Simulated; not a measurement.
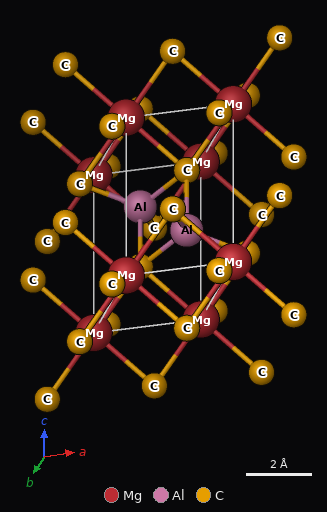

This is the input geometry for a relaxation of solid MgAl2C2 (built on the database structure type). Style: ball-and-stick. Shown: the cell of the calculation, from a free direction.

Level of theory: DFT, PBEsol, plane waves, PAW.

Input file:
```yaml
crystal:
  lattice:
    - [3.3906461857, 0.0, 0.0]
    - [-1.6953230928, 2.936385732, 0.0]
    - [0.0, 0.0, 5.823716]
  atoms:
    - { symbol: Mg, position: [0.0, 0.0, 0.0] }
    - { symbol: Al, position: [0.66666667, 0.33333333, 0.350009] }
    - { symbol: Al, position: [0.33333333, 0.66666667, 0.649991] }
    - { symbol: C, position: [0.33333333, 0.66666667, 0.27008] }
    - { symbol: C, position: [0.66666667, 0.33333333, 0.72992] }
kpoints:
  mp_grid: { grid: [9, 9, 4] }
hamiltonian:
  xc: pbesol
scf:
  occupations: { method: fermi_dirac, width: 0.03 }
relax:
  f_tol: 0.01
  cell: {}
  max_steps: 120
```

Launched with:
```bash
dft run input.yaml --threads 2 --pin off --max-ram 2211MiB --backend cpu --events-out ev --progress --plain --runs-dir out
```

Question: What does the optimiser find from here?

Answer: The largest moves relative to the cell, 0.004 Å, are those of C4 and C5. C5 goes along +c. Largest moves by element: C 0.004 Å, Al 0.001 Å. Mg stays in place. Cell: a = b 3.391 → 3.376 Å (−0.4 %), c 5.824 → 5.774 Å (−0.8 %). Volume −1.7 %. Some distances before and after: Mg1–C4 2.511 → 2.494 Å, Al2–C5 2.212 → 2.198 Å, Al2–C4 2.012 → 2.004 Å. The space group stays P-3m1 (No. 164). After 3 accepted moves (4 points after the start) the energy has fallen by 1.5 meV per atom. Largest force component: 0.03 eV/Å at the start, 0.0057 eV/Å at the end. Pressure: −2.35 GPa at the start and −0.03 GPa at the end. At 1 point the geometry stayed and the basis and grid were re-selected for the new cell (energy shift of 0.2 meV per atom at most each time).

After the run, drawn alike:

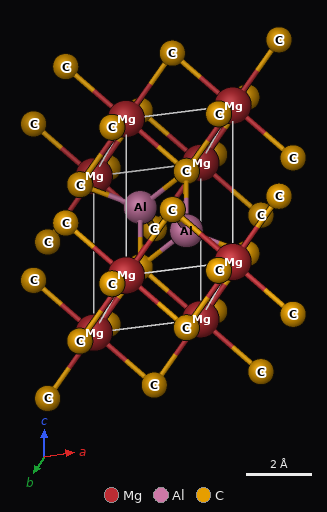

Time and hardware: the PBEsol relaxation behind this (5 atoms in its input) took 11 s of wall time on 2 threads of Intel Xeon at 2.5 GHz (Skylake/Cascade Lake), with a peak memory of 0.38 GiB. The host was shared, and the program was a development build.
